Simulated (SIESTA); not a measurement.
# A series of single points on NaGdS₂

System: NaGdS₂ (R-3m, 4 atoms in the cell).
Method: Kohn-Sham DFT of a periodic cell, LDA, PseudoDojo 0.4 standard with PseudoDojo 3+ lanthanides (4f in the core), converted to PSML, spin-polarised (SIESTA 5.4.2).

The 5 runs differ only in the geometry, by an even scaling of the cell at fixed fractional positions. The structure derives from an entry of the Crystallography Open Database.

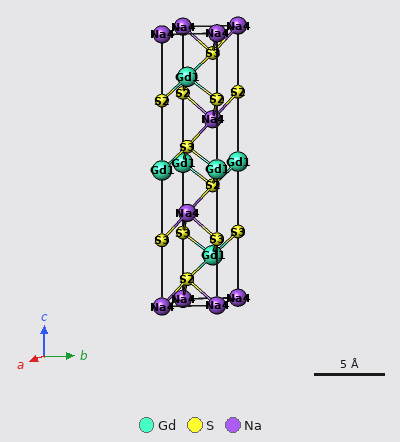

Figure 1. The structure of run 3 (ball-and-stick view of the cell 3 times as large as that of the calculation, set on its symmetry axes, seen slightly off an axis; atoms are numbered from 1 in the order of the input). An atom can appear more than once, as a periodic image.

## Input of run 3
```
SystemName                      NaGdS2
SystemLabel                     NaGdS2
NumberOfSpecies                 3
NumberOfAtoms                   4
%block ChemicalSpeciesLabel
  1  64 Gd
  2  16 S
  3  11 Na
%endblock ChemicalSpeciesLabel

LatticeConstant                 1.0 Ang
%block LatticeVectors
     1.9934304666     1.1509076165     6.5815288614
    -1.9934304666     1.1509076165     6.5815288614
     0.0000000000    -2.3018152331     6.5815288614
%endblock LatticeVectors
AtomicCoordinatesFormat         Fractional
%block AtomicCoordinatesAndAtomicSpecies
     0.5000000000     0.5000000000     0.5000000000  1  Gd
     0.7566800000     0.7566800000     0.7566800000  2  S
     0.2433200000     0.2433200000     0.2433200000  2  S
     0.0000000000     0.0000000000     0.0000000000  3  Na
%endblock AtomicCoordinatesAndAtomicSpecies

%block kgrid.MonkhorstPack
    6   0   0  0.0
    0   6   0  0.0
    0   0   6  0.0
%endblock kgrid.MonkhorstPack
XC.Functional                   LDA
XC.Authors                      PW92
PAO.BasisSize                   DZP
PAO.EnergyShift                 0.003 Ry
Mesh.Cutoff                     800 Ry
Spin                            polarized
%block DM.InitSpin
    1   7.000
    2   0.000
    3   0.000
    4   0.000
%endblock DM.InitSpin
OccupationFunction              FD
ElectronicTemperature           0.05 eV
MaxSCFIterations                200
SCF.MustConverge                false
SCF.Mixer.Method                Pulay
SCF.Mixer.Weight                0.1
SCF.Mixer.History               10
SCF.DM.Tolerance                5.0e-05
SCF.H.Tolerance                 1.0e-03 eV
WriteForces                     true
Charge.Mulliken                 end
%block SyntheticAtoms
  1
  6 6 5 5
  2.0 0.0 1.0 0.0
%endblock SyntheticAtoms
%block PAO.Basis
  Gd 5
  n=5 0 2
    3.714 0.000
  n=6 0 2
    9.059 0.000
  n=5 1 2
    4.458 0.000
  n=6 1 1
    9.059
  n=5 2 2
    8.412 0.000
  Na 4
  n=2 0 2
    2.937 0.000
  n=3 0 2
    9.500 0.000
  n=2 1 2
    3.448 0.000
  n=3 1 1
    9.500
%endblock PAO.Basis
```

Command:
```bash
siesta NaGdS2.fdf > NaGdS2.out 2>&1
```

Lattice vectors (Å) and fractional positions of run 3:
```
   1.993430    1.150908    6.581529
  -1.993430    1.150908    6.581529
   0.000000   -2.301815    6.581529
Gd  0.500000  0.500000  0.500000
S   0.756680  0.756680  0.756680
S   0.243320  0.243320  0.243320
Na  0.000000  0.000000  0.000000
```

Run 4 differs from it as follows:
```diff
-     1.9934304666     1.1509076165     6.5815288614
-    -1.9934304666     1.1509076165     6.5815288614
-     0.0000000000    -2.3018152331     6.5815288614
+     2.0069000000     1.1586842552     6.6260000000
+    -2.0069000000     1.1586842552     6.6260000000
+     0.0000000000    -2.3173685105     6.6260000000
```

## Results, with one run withheld

```csv
run,volume per atom (Å³),"free energy per atom, from the lowest run given (meV)",pressure (GPa),gap on the mesh (eV)
1,21.725,1.58,1.35,1.83
2,22.187,0.00,−0.22,1.87
3,22.650,2.71,−1.63,1.90
4,23.112,?,?,?
5,23.574,19.28,−4.01,1.96
```

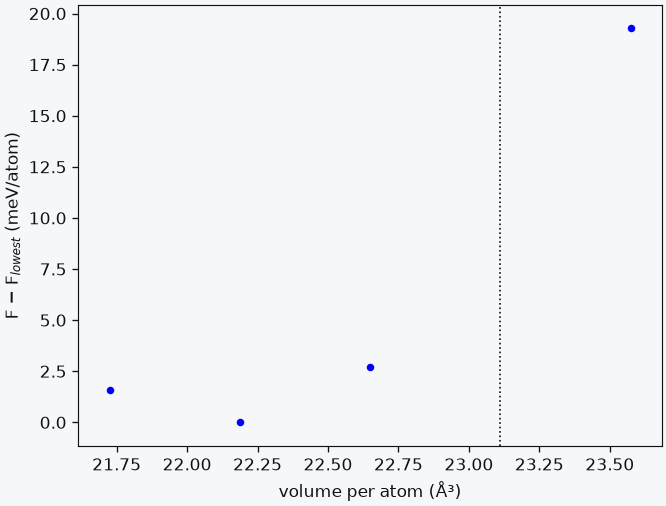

Figure 2. Free energy per atom of the runs given; the dotted line marks run 4.

Fit the runs given and predict run 4.

A quadratic polynomial in V^(−2/3) (the Birch–Murnaghan form), fitted to the 4 runs given, misses them by under 0.01 meV per atom. With x = V^(−2/3) − 0.12541 Å⁻², it reads F = 1.5139 − 2079.4 x + 6.9385e+05 x² (meV per atom). At run 4 it gives 9.26 meV per atom, and the run itself gives 9.28. The slope of the fit gives a pressure −dF/dV of −2.89 GPa there, and the run prints −2.89 GPa. The fit has its minimum at 22.119 Å³ per atom, where V d²F/dV² gives 72 GPa. Cell shape and fractional positions are held, so this is the stiffness under even scaling; the relaxed bulk modulus wasn't computed. The gap on the mesh goes, without turning, from 1.83 eV in run 1 to 1.96 eV in run 5; run 4 has 1.93 eV. These are gaps of this functional on this mesh, which can miss the band edges; they aren't the measured gap.

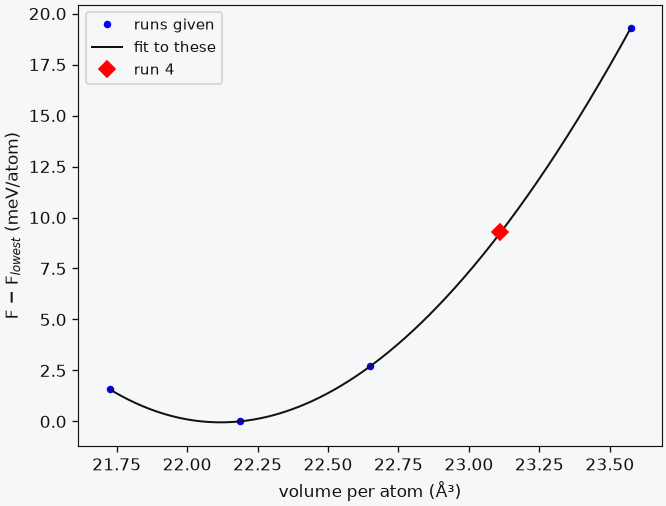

Figure 3. The fit and the withheld run.

## Some lines of the output (run 4)
```
[...]
outcell: Cell volume (Ang**3)        :     92.4471
stepf: Fermi-Dirac step function
siesta: Etot    =     -2977.312903
siesta: FreeEng =     -2977.312903
        iscf     Eharris(eV)        E_KS(eV)     FreeEng(eV)     dDmax    Ef(eV) dHmax(eV)
siesta: E_KS(eV) =            -2978.7828
siesta: E_KS - E_eggbox =     -2978.7828
siesta: Etot    =     -2978.782780
siesta: FreeEng =     -2978.782780
siesta:         Fermi =      -5.583354
siesta: Cell volume =         92.447149 Ang**3
    Orbital volume contribution        =           4.905984 eV
```

Notes on the run: xc_check: WARNING: Pseudopotential generated with GGA PBE functional. Points of doubt noted for this run: mulliken charges of long orbitals; trivalent lanthanide file without f moment. With a small basis of atomic orbitals these values can differ much from converged plane-wave results.

Run times: 5 timed runs behind this (LDA single point; inputs of 4 atoms) took 7.8 to 8.9 min of wall time each (median 8.1 min), on one thread of Arm Neoverse V2. The hosts were shared with other jobs.
